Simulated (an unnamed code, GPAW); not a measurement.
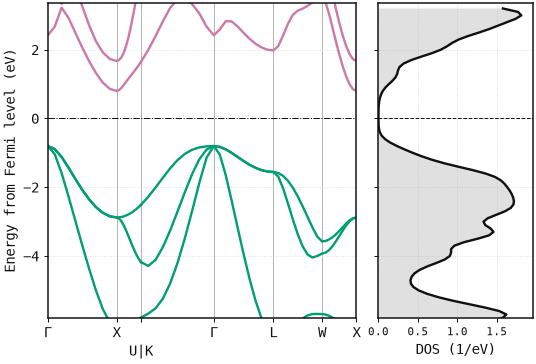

Band structure and density of states. Energies are counted from the Fermi level. The DOS curve is built from the levels of the k mesh with Gaussians 0.55 eV wide, which also blur the band edges; ripples of that width can come from the mesh.

> Which system does the plot belong to?
A. hcp Pt, space group P6_3/mmc (No. 194), 2 atoms in the cell (a = 2.761 Å, c = 4.792 Å (hexagonal axes)); PBEsol+SOC
B. YVO4, space group I4_1/amd (No. 141), 12 atoms in the primitive cell (a = 7.100 Å, c = 6.270 Å (tetragonal axes)); PBEsol
C. zincblende AlP, space group F-43m (No. 216), 2 atoms in the primitive cell, relaxed with r2SCAN (cubic a = 5.479 Å); PBE
D. BiOCl, space group P4/nmm, 6 atoms in the cell (a = 3.886 Å, c = 7.349 Å (tetragonal axes)); PBEsol

C. The bands leave a gap. The gap along this path is 1.60 eV and indirect, from the valence-band top at Γ to the conduction-band bottom at X; the smallest direct gap is 3.22 eV, at Γ. Three bands meet at the valence-band top at Γ: it is triply degenerate (spin aside). The direct gaps are 3.54 eV at L, 3.68 eV at X and 3.22 eV at Γ. A face-centred cubic lattice: the path Γ–X–U|K–Γ–L–W–X runs through the special points of its Brillouin zone.

Level of theory: PBE, unnamed-code PAW set, no spin polarisation, no spin-orbit coupling, 8×8×8 k mesh, 420 eV cutoff, Fermi-Dirac smearing of 0.02 eV; code unnamed.

LDA, GGA and most meta-GGA functionals understate gaps.

Wall times: PBE band structure in the unnamed code (2 atoms), 0.83 s on 2 threads; PBEsol band structure with spin-orbit coupling in the unnamed code (2 atoms), 17 s on 2 threads; PBEsol band structure in the unnamed code (12 atoms), 37 s on 4 threads. They ran on AMD EPYC 7R13 (Zen 3) or Arm Neoverse V2. The hosts were shared, and the unnamed code was a development build.
